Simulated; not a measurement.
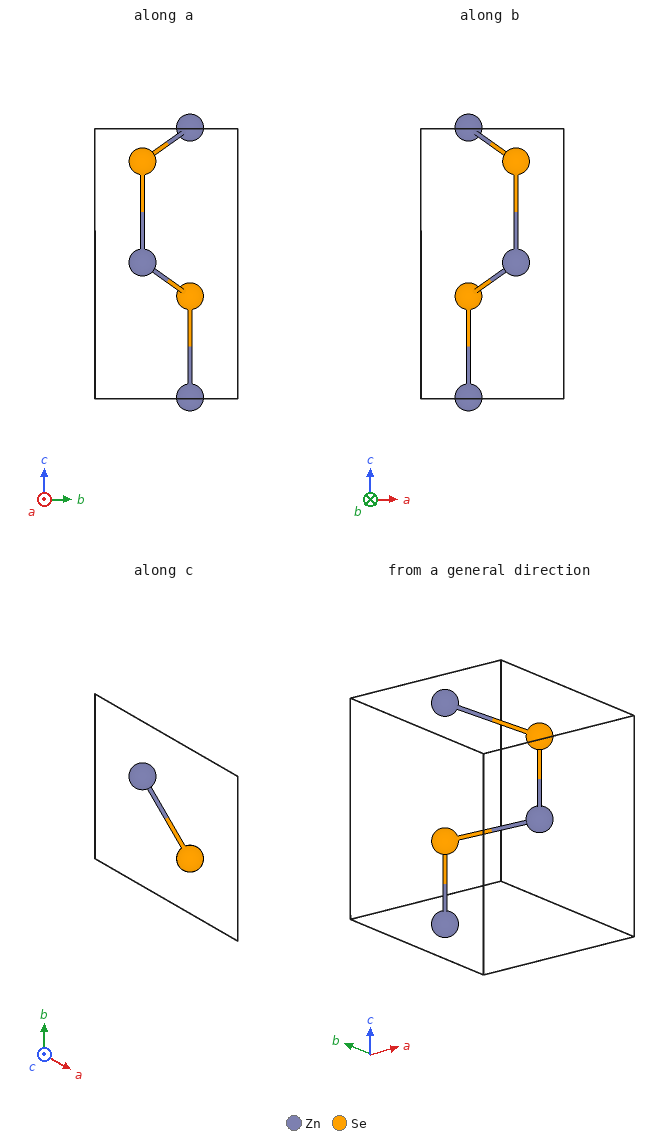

View along the a axis, along the b axis, along the c axis and from a general direction, drawn as a ball-and-stick model. The conventional unit cell is drawn as a box.

Sticks mark Se–Zn up to 3.15 Å (cut-off distances).

Which compound is drawn?

ZnSe. The cell holds 2 Zn, 2 Se, counting shared atoms by their share.

Name the space group.

P6_3mc (No. 186), with Zn on 2b and Se on 2b.

In how many dimensions do the bonds extend?

The bonds build a three-dimensional framework.

The structure comes from a structure as deposited in the Crystallography Open Database. It was relaxed at fixed volume with the program, DFT PBE, scalar-relativistic, plane waves, PAW.

At this level of theory the cell isn't at rest (stretched, at -4 GPa), so its distances can differ from those at equilibrium, the more so the softer the solid.

The PBE fixed-volume relaxation behind this (4 atoms in its input) needed 34 s of wall time on one thread of Intel Xeon Platinum 8259CL (Skylake/Cascade Lake). The host was shared, and the program was a development build.
